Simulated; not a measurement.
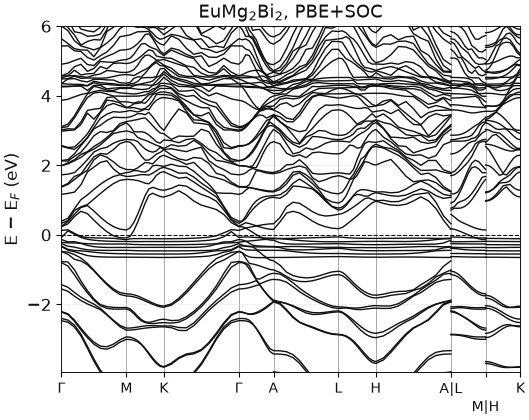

Band structure. Energies are counted from the Fermi level.

Q: What lattice type does the k path imply?

A: A hexagonal (primitive) lattice: the path Γ–M–K–Γ–A–L–H–A|L–M|H–K runs through the special points of its Brillouin zone.

Structure: EuMg₂Bi₂, space group P-3m1, 5 atoms in the cell, EuMg2Bi2 type; a = 4.84 Å, b = 4.84 Å, c = 7.82 Å, α = 90.00°, β = 90.00°, γ = 120.00°.

Level of theory: DFT PBE, spin-orbit coupling, plane waves, PAW, 8×8×4 k mesh, 420 eV cutoff.

Q: Metal, semiconductor or insulator?

A: A metal: bands cross the Fermi level along this path.

Q: By band count a gap could open at this filling. What closes it?

A: The last band that the electron count would fill rises to 0.19 eV above the Fermi level between Γ and A, leaving holes there, and the next band dips to 0.09 eV below it at M, holding electrons: an overlap of 0.28 eV, small enough to call it a semimetal.

Q: Which levels at A lie nearest to the Fermi level?

A: At A the nearest levels lie 0.09 eV below and 0.16 eV above the Fermi level.

Q: Are there flat bands near the Fermi level?

A: 4 bands within 1.5 eV of the Fermi level are narrower than 0.3 eV along the path; they lie between −0.6 and −0.1 eV and signal localised states.

The run is magnetic, with a net spin moment of 7.0 μB a cell, so time reversal doesn't pair the spinor levels.

The run behind this (5 atoms in its input, 3 SCF iterations) took 7.5 min (wall time) on 4 threads of Arm Neoverse V1, with a peak memory of 2.8 GiB. The command was `dft run input.yaml --threads 4 --pin off --max-ram 7168MiB --backend cpu --events-out ev --progress --plain --runs-dir out`. The host was shared, and the program was a development build.
